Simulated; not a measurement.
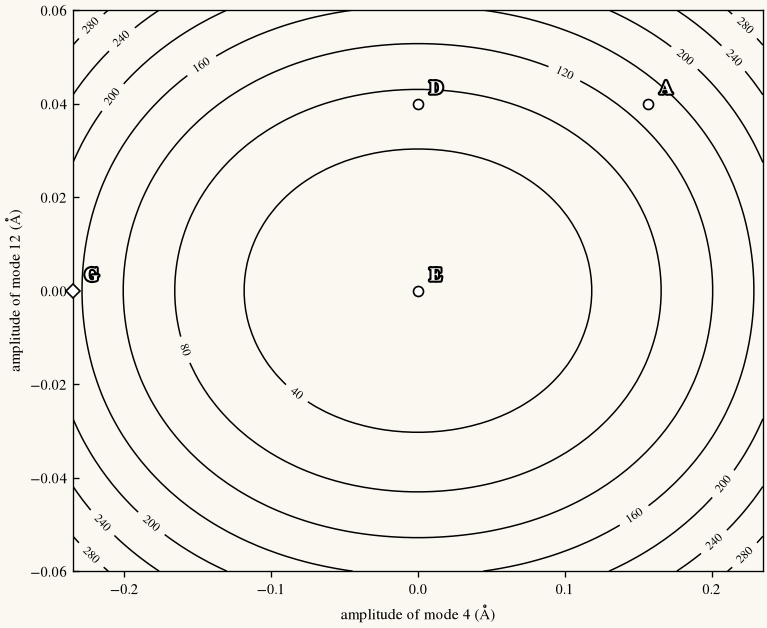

Ge (Fd-3m, No. 227; 4 atoms in the cell). The energy is mapped over two normal modes frozen in (zone-centre modes of the 4-atom cell of this scan, which folds in the wave vector (0, 1/2, 1/2) of the primitive cell). Coordinates scanned: (1) amplitude of mode 4 (71 cm⁻¹), largest displacement; (2) amplitude of mode 12 (285 cm⁻¹), largest displacement. Nothing is relaxed (the cell and all other modes fixed). The scan uses a 7 × 7 grid; 16 points were computed and 33 follow by symmetry. Points are written as (first, second). Energies are in meV per cell, from the lowest grid point. Theory: DFT PBEsol, scalar-relativistic, plane waves, PAW. Settings: cutoff 420 eV, k-mesh 12×12×8 in the order of the run's cell vectors, gaussian smearing 0.15 eV, no spin polarisation.

In the figure: contour lines labelled in meV, lettered points. Between grid points the surface is interpolated.

Q: Is D the lowest point of the computed grid?

A: No. D lies 69 meV above the lowest grid point, which is at (0.000 Å, 0.00 Å).

Q: What kind of point is each of A, D, E: minimum, saddle, maximum or slope?

A: A: on a slope; D: on a slope; E: minimum. (In these two coordinates alone; a stationary point may lie a little off the grid point.)

Q: Rank the lettered points by energy, lowest first.

A: E (0 meV), D (69 meV), A (138 meV), G (170 meV).

PAW datasets: the set soft_1.

Timing: the run behind this (4 atoms in its input) took 36 min (wall time) on 2 threads of Arm Neoverse N1. Command: `dft run input.yaml --threads 2 --pin off --max-ram 4096MiB --backend cpu --events-out ev --progress --plain --runs-dir out`. The host was shared, and the program was a development build.
